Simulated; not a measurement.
System: BiSe.

Input

```
crystal:
  lattice:
    - [4.2275529436, 0.0, 0.0]
    - [-2.1137764718, 3.661168245, 0.0]
    - [0.0, 0.0, 24.14733097]
  atoms:
    - { symbol: Bi, position: [0.66666667, 0.33333333, 0.4635894] }
    - { symbol: Bi, position: [0.33333333, 0.66666667, 0.5364106] }
    - { symbol: Bi, position: [0.66666667, 0.33333333, 0.71494167] }
    - { symbol: Bi, position: [0.33333333, 0.66666667, 0.28505833] }
    - { symbol: Bi, position: [0.0, 0.0, 0.87241365] }
    - { symbol: Bi, position: [0.0, 0.0, 0.12758635] }
    - { symbol: Se, position: [0.0, 0.0, 0.65121354] }
    - { symbol: Se, position: [0.0, 0.0, 0.34878646] }
    - { symbol: Se, position: [0.66666667, 0.33333333, 0.20733152] }
    - { symbol: Se, position: [0.33333333, 0.66666667, 0.79266848] }
    - { symbol: Se, position: [0.66666667, 0.33333333, 0.93465673] }
    - { symbol: Se, position: [0.33333333, 0.66666667, 0.06534327] }
basis:
  ecutwfc: 420
kpoints:
  mp_grid: { grid: [12, 12, 2] }
hamiltonian:
  xc: pbe
scf:
  occupations: { method: gaussian, width: 0.1 }
output:
  forces: true
  stress: true
  eigenvalues: true
  write_density: true
  write_potential: true
  elf: true
  volumetric_format: npy
relax:
  adjacent_minimum: "off"
  f_tol: 0.005
  max_steps: 80
  cell: { stress_tol: 0.05 }
```

Command:

```sh
dft run input.yaml --threads 4 --pin off --max-ram 10240MiB --backend cpu --events-out ev --progress --plain --runs-dir out
```

Below, planes, directions and counts refer to the conventional cell (a = 4.26 Å, b = 4.26 Å, c = 24.41 Å, α = 90.00°, β = 90.00°, γ = 120.00°).

The fields are those of the relaxed geometry.

Space group P-3m1; a cell that goes back to a database of computed crystals (as listed there, or changed since), not necessarily the ambient phase.

The calculation used DFT PBE, scalar-relativistic, plane waves, PAW.

**Predict the valence pseudo-density and electron localisation function between the atoms.**

Bi–Se (2.89 Å): ρ is about 0.32 e/Å³ halfway; the ELF is about 0.45 at the midpoint and 0.35 at its lowest between the atoms.
Bi–Bi (3.04 Å): the density is about 0.3 e/Å³ at the midpoint; the ELF reaches about 0.55 near the midpoint.
Bi–Se (3.09 Å): ρ is about 0.21 e/Å³ halfway; the ELF is about 0.30 at the midpoint.

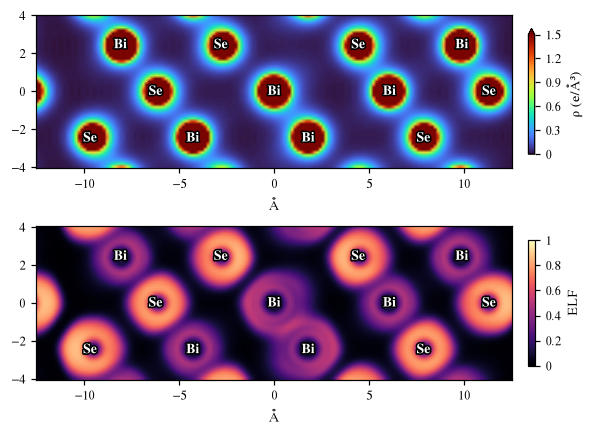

Computed valence pseudo-density and electron localisation function on the (110) plane of the conventional cell, in this order. 

In a PAW calculation such maps are meaningful between the atoms, not at the nuclei.

Run time: a run of the PBE cell relaxation behind this (12 atoms in its input) took 5.1 min (wall time) on 4 threads of Arm Neoverse V1, with a peak memory of 1.8 GiB. The host was shared, so the time is rough. The program was a development build.
